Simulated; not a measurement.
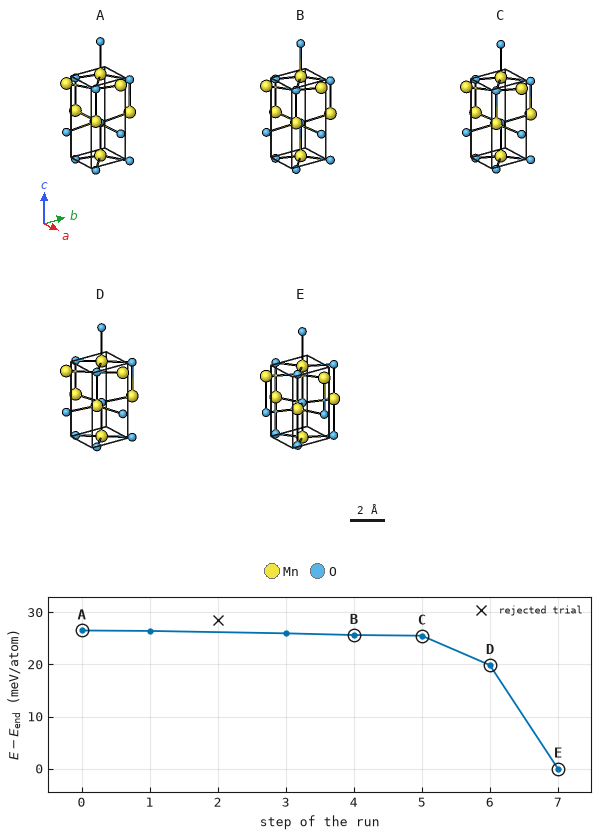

Frames of a relaxation of crystalline MnO (set up in P6_3mc), marked on the history of the run. A ball-and-stick model of the cell of the calculation, seen slightly off an axis.

Case: volume × 0.91, shape and atoms relaxed.

Theory: DFT PBEsol, scalar-relativistic, plane waves, PAW. Settings: plane-wave cutoff 420 eV; k-point mesh 12 × 12 × 8; occupations gaussian; smearing width 0.1 eV; collinear spin; cell relaxed at fixed volume; force threshold 0.01 eV/Å; at most 30 steps.

**What happens along the run?**

The run was cut off at its time limit before the relaxation converged, so the last structure is only a point on the way. The energy falls by 26.5 meV per atom in 6 accepted moves (7 points after the start). The largest force component goes from 0.041 to 0.19 eV/Å. Pressure: 11.91 GPa at the start and 2.30 GPa at the end. The line search rejected the trial step at point 2 of the run, counted from 0. The largest moves relative to the cell, 0.19 Å, are those of Mn and O atoms. By element the largest moves are O 0.19 Å, Mn 0.19 Å. The drawn cell changes at constant volume: a = b 3.323 → 3.554 Å (+6.9 %), c 5.042 → 4.409 Å (−12.6 %). Near-neighbour distances that change, for instance: Mn–O 3.019 → 2.265 Å, Mn–O 2.023 → 2.144 Å, Mn–O 1.982 → 2.053 Å. New near contacts form, among them: Mn–O (3.02 → 2.26 Å). Bond angles that change, for instance: O–Mn–O 104.6° → 91.7°, Mn–O–Mn 104.6° → 91.7°, O–Mn–O 113.9° → 119.9°. The space group stays P6_3mc (No. 186). From step 0 to 4: Mn and O atoms move most (0.03 Å), energy −0.9 meV per atom. From step 4 to 5: energy −0.1 meV per atom. From step 5 to 6: Mn and O atoms move most (0.07 Å), energy −5.6 meV per atom. From step 6 to 7: Mn and O atoms move most (0.08 Å), energy −19.9 meV per atom.

Timing: the PBEsol fixed-volume relaxation behind this (4 atoms in its input) was stopped at its time limit after 6.6 min of wall time on one thread of Arm Neoverse V1, with a peak memory of 0.52 GiB. Launch command: `dft run input.yaml --threads 1 --pin off --max-ram 2560MiB --backend cpu --events-out ev --progress --plain --runs-dir out`. The host was shared, so the time is rough. The program was a development build.
